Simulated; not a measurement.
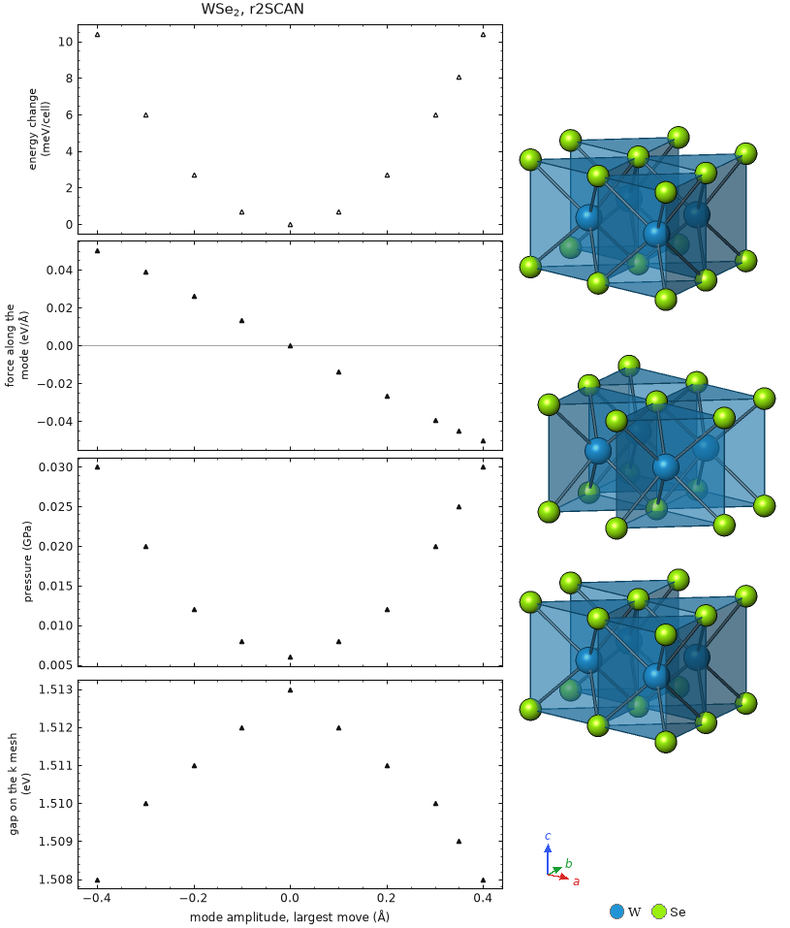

The plot gives the computed energy change, force along the mode, pressure and gap on the k mesh against mode amplitude for WSe₂, space group P-6m2 (No. 187). The slab (repeated in the plane, vacuum cut away) is drawn beside the plot.

The given structure:
```
CELL_PARAMETERS angstrom
3.31442 0.00000 0.00000
-1.65721 2.87038 0.00000
0.00000 0.00000 29.80009
ATOMIC_POSITIONS crystal
W 0.66667 0.33333 0.00000
W 0.33333 0.66667 0.76994
W 0.33333 0.66667 0.23006
Se 0.33333 0.66667 0.05577
Se 0.66667 0.33333 0.82572
Se 0.66667 0.33333 0.28580
Se 0.33333 0.66667 0.94423
Se 0.66667 0.33333 0.71420
Se 0.66667 0.33333 0.17428
```

Displacement pattern for amplitude 1 (x, y, z for each atom, in the order of the cell):
```tsv
atom	x	y	z
W1	0.00	0.00	0.00
W2	-0.71	-0.71	0.00
W3	0.71	0.71	0.00
Se4	0.00	0.00	0.00
Se5	-0.70	-0.70	0.00
Se6	0.71	0.71	0.00
Se7	0.00	0.00	0.00
Se8	-0.71	-0.71	0.00
Se9	0.70	0.70	0.00
```

How it was computed, with an electronic-structure code: a normal mode of the cell frozen into a crystal at growing amplitude, by plane-wave density functional theory with PAW datasets, free energies less that of the undisturbed cell, pressure positive in compression; scalar-relativistic. Level: r2SCAN, no spin polarisation.

- wave cutoff: 500 eV
- k mesh: 12×12×1
- occupations: Gaussian
- smearing width: 0.05 eV
- k shift: (0, 0, 0) (mesh steps)
- start: relaxed

The points at mode amplitude −0.3, −0.1, 0.2 and 0.4 follow from computed ones by symmetry.

Question: Does the undistorted structure sit at the bottom of the curve?

Answer: Yes: the energy rises on both sides of the starting structure, which is therefore a minimum along this path.

Question: How does the force along the mode vary with mode amplitude?

Answer: It falls from 0.0502 eV/Å at mode amplitude −0.40 Å to −0.0502 eV/Å at 0.40 Å, and changes sign near 0.00 Å.

Question: Read off the course of the pressure.

Answer: It goes from 0.030 GPa at mode amplitude −0.40 Å to 0.030 GPa at 0.40 Å, not monotonically, with a low of 0.006 GPa at 0.00 Å.

Question: Does the gap close anywhere in the range?

Answer: It stays open and runs from 1.508 eV at mode amplitude −0.40 Å to 1.508 eV at 0.40 Å, with its largest value, 1.513 eV, at 0.00 Å.

Question: What does the calculation give for the harmonic force constant k (E = k x²/2 near the start)?

Answer: 0.136 eV/Å².

Run times: 6 of the runs behind this (r2SCAN single point; inputs of 9 atoms) took 47 s to 1.8 min of wall time each (median 88 s), on 2 threads of Arm Neoverse V1 or virtual AMD Turin (Zen 5). Launch command: `dft run input.yaml --threads 2 --pin off --max-ram 5120MiB --backend cpu --events-out ev --progress --plain --runs-dir out`. The hosts were shared, and the program was a development build.
